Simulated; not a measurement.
System: Al16N16O (cell charge −2, with a compensating background) (cell with a defect).

Input

```
crystal:
  lattice:
    - [4.4031742003, -4.4031742003, 4.4031742003]
    - [-4.4031742003, 4.4031742003, 4.4031742003]
    - [-4.4031742003, -4.4031742003, -4.4031742003]
  atoms:
    - { symbol: Al, position: [0.2516294153, 0.7462902599, 0.00152065] }
    - { symbol: Al, position: [0.5042306834, 0.7488937755, 0.7494985693] }
    - { symbol: Al, position: [0.7592368636, 0.739081219, 0.5041479336] }
    - { symbol: Al, position: [-0.004507233, -0.0022092843, 1.0003718573] }
    - { symbol: Al, position: [0.2513397975, -0.0028061445, 0.7510400471] }
    - { symbol: Al, position: [0.0018642773, 0.7498140505, 0.2556522503] }
    - { symbol: Al, position: [0.7549818794, 0.2491758859, 0.0044614336] }
    - { symbol: Al, position: [0.4768666237, -0.0051048042, 0.4975913431] }
    - { symbol: Al, position: [0.7414726716, -0.0093363142, 0.22920721] }
    - { symbol: Al, position: [0.0689170808, 0.3049732961, 0.8127597211] }
    - { symbol: Al, position: [0.5122905854, 0.5071066203, 0.0132255574] }
    - { symbol: Al, position: [0.2524512616, 0.247976367, 0.5065000407] }
    - { symbol: Al, position: [0.7514098648, 0.4968270766, 0.7512697561] }
    - { symbol: Al, position: [0.5025196691, 0.2451541863, 0.2534172909] }
    - { symbol: Al, position: [0.0011508217, 0.493941853, 0.5009458704] }
    - { symbol: Al, position: [0.2616637629, 0.505485286, 0.2596131063] }
    - { symbol: "N", position: [0.2452608328, -0.0037022527, -0.0021724595] }
    - { symbol: "N", position: [0.5054324553, -0.0004113708, 0.7539664368] }
    - { symbol: "N", position: [0.67079673, -0.0663457144, 0.4273117061] }
    - { symbol: "N", position: [0.0079744644, 0.2550138861, 0.0235896375] }
    - { symbol: "N", position: [0.2751978273, 0.2616452572, 0.764449619] }
    - { symbol: "N", position: [-0.0001309666, -0.0015114402, 0.2553773203] }
    - { symbol: "N", position: [0.7571154942, 0.500985344, 0.0051671616] }
    - { symbol: "N", position: [0.5008966824, 0.2497640505, 0.5027043467] }
    - { symbol: "N", position: [0.7511400949, 0.2469640537, 0.2518387625] }
    - { symbol: "N", position: [0.0001043915, 0.4982924917, 0.7505363945] }
    - { symbol: "N", position: [0.4959306398, 0.7434260405, -0.0108175237] }
    - { symbol: "N", position: [0.2541745543, 0.4986351467, 0.5045885147] }
    - { symbol: "N", position: [0.7543480112, 0.7461529022, 0.7508984526] }
    - { symbol: "N", position: [0.5051060144, 0.4906095003, 0.2548197632] }
    - { symbol: "N", position: [0.0016450771, 0.7381183849, 0.4984848362] }
    - { symbol: "N", position: [0.2423289365, 0.7451756406, 0.2472359233] }
    - { symbol: O, position: [-0.1122250306, 0.0383004809, 0.6069715311] }
  host:
    lattice:
      - [0.0, 2.2015871002, 2.2015871002]
      - [2.2015871002, 0.0, 2.2015871002]
      - [2.2015871002, 2.2015871002, 0.0]
    atoms:
      - { symbol: Al, position: [0.0, 0.0, 0.0] }
      - { symbol: "N", position: [0.75, 0.75, 0.75] }
total_charge: -2
basis:
  ecutwfc: 420
  xc_grid: 2
kpoints:
  mp_grid: { grid: [2, 2, 2], shift: [0.5, 0.5, 0.5] }
hamiltonian:
  xc: pbe
scf:
  occupations: { method: gaussian, width: 0.01 }
output:
  forces: true
  stress: false
  eigenvalues: true
  charged_corrections:
    defect_position: [0.0, 0.0, 0.75]
    epsilon: [[8.6591, 0.0, 0.0], [0.0, 8.6591, 0.0], [0.0, 0.0, 8.6591]]
  write_density: true
  write_potential: true
  elf: true
  volumetric_format: npy
relax:
  adjacent_minimum: "off"
  f_tol: 0.025
  max_steps: 45
```

Launched as:

```sh
dft run input.yaml --threads 4 --pin off --max-ram 10240MiB --backend cpu --events-out ev --progress --plain --runs-dir out
```

The fields are those of the run's last geometry, not of the input's.

Theory: DFT PBE, scalar-relativistic, plane waves, PAW.

Q: What can the converged valence pseudo-density and electron localisation function tell about the bonding?

A: Al–N (1.88 Å): ρ at the midpoint is about 0.71 e/Å³; the ELF peaks at about 0.90 in the valence shell of N, 0.8 Å from its nucleus, and is about 0.90 at the midpoint.
Al–N (1.93 Å): ρ is about 0.64 e/Å³ halfway; the ELF peaks at about 0.85 in the valence shell of N, 0.7 Å from its nucleus, and is about 0.85 at the midpoint.

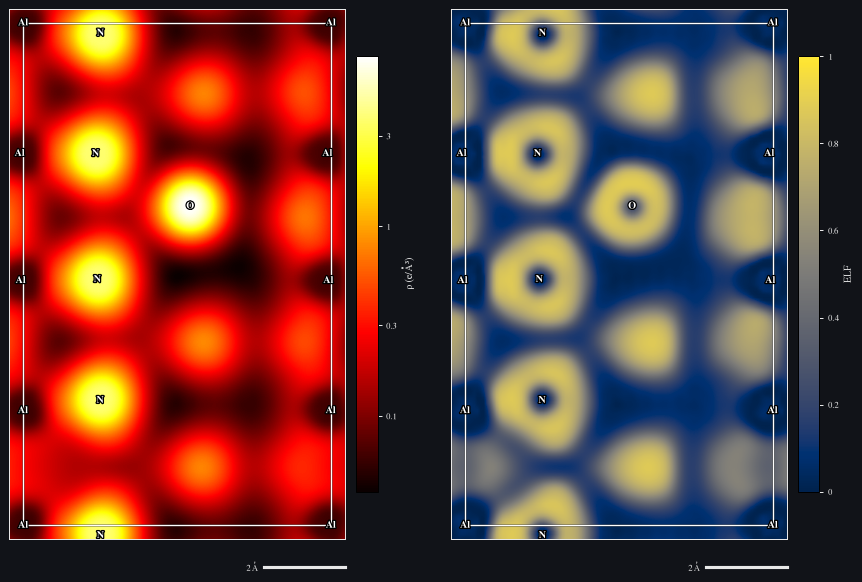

Computed valence pseudo-density and electron localisation function on the (110) plane of the calculation cell, in this order. Atoms just off the plane (Al, 0.8 Å away and N, 0.8 Å away) can leave unmarked features too.

Core electrons are frozen (PAW), and the valence fields are smoothed inside the atomic spheres.

The PBE relaxation behind this (33 atoms in its input) took 42 s (wall time) on 4 threads of virtual AMD Turin (Zen 5), with a peak memory of 1 GiB. The machine was shared, and the program was a development build.
